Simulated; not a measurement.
Given this structure:

```xyz
8
Lattice="4.3014 0.0000 0.0000 0.0000 4.3014 0.0000 0.0000 0.0000 9.4042" Properties=species:S:1:pos:R:3 pbc="T T T"
Zr    2.1507    2.1507    0.0000
Zr    0.0000    2.1507    7.0531
Zr    2.1507    0.0000    7.0531
Sn    0.0000    0.0000    0.0000
Zr    0.0000    0.0000    4.7021
Zr    2.1507    0.0000    2.3510
Zr    0.0000    2.1507    2.3510
Sn    2.1507    2.1507    4.7021
```

What would you see if this were drawn?

The material is Zr₃Sn. The atoms follow space group I4/mmm (No. 139); the Bravais lattice is body-centred tetragonal. One cell contains 6 Zr, 2 Sn, 8 atoms in all. Zr is linked to eight Zr and four Sn in a cuboctahedral arrangement (3.04 to 3.19 Å to Zr, 3.04 to 3.19 Å to Sn). Sn is coordinated by twelve Zr in a cuboctahedral arrangement at 3.04 to 3.19 Å. The bonds build a three-dimensional framework.

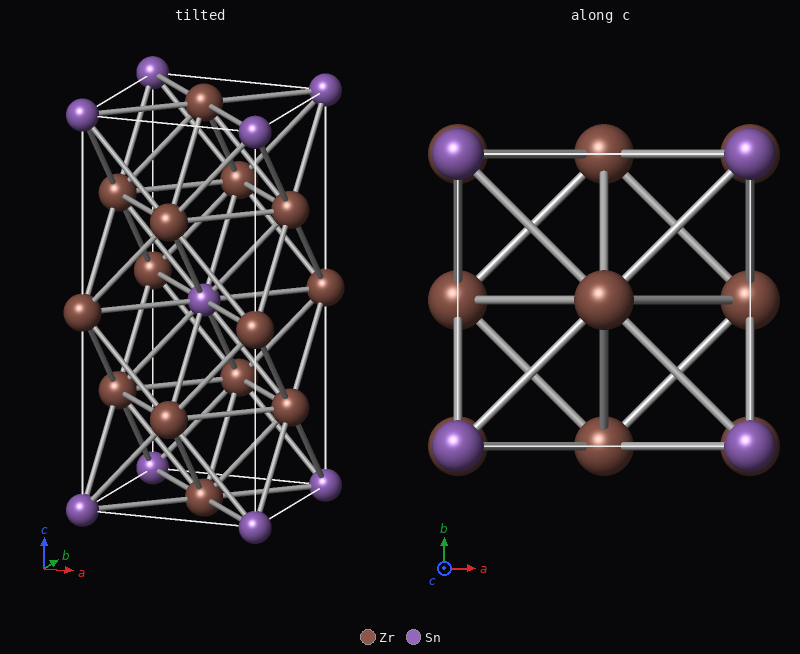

We look at a ball-and-stick model of the crystal slightly off an axis and along the c axis. The edges of the conventional unit cell are marked.

The structure was taken from a structure listed in the Materials Project. Earlier steps of the study may have refined or changed the cell and positions. The program was used for an electronic-structure calculation on it.

Timing: the PBEsol single point behind this (16 atoms in its input) needed 2.1 min (wall time) on 2 threads of Arm Neoverse N1, with a peak memory of 1.6 GiB. Command: `dft run input.yaml --threads 2 --pin off --max-ram 5120MiB --backend cpu --events-out ev --progress --plain --runs-dir out`. The host was shared with other jobs. The program was a development build.
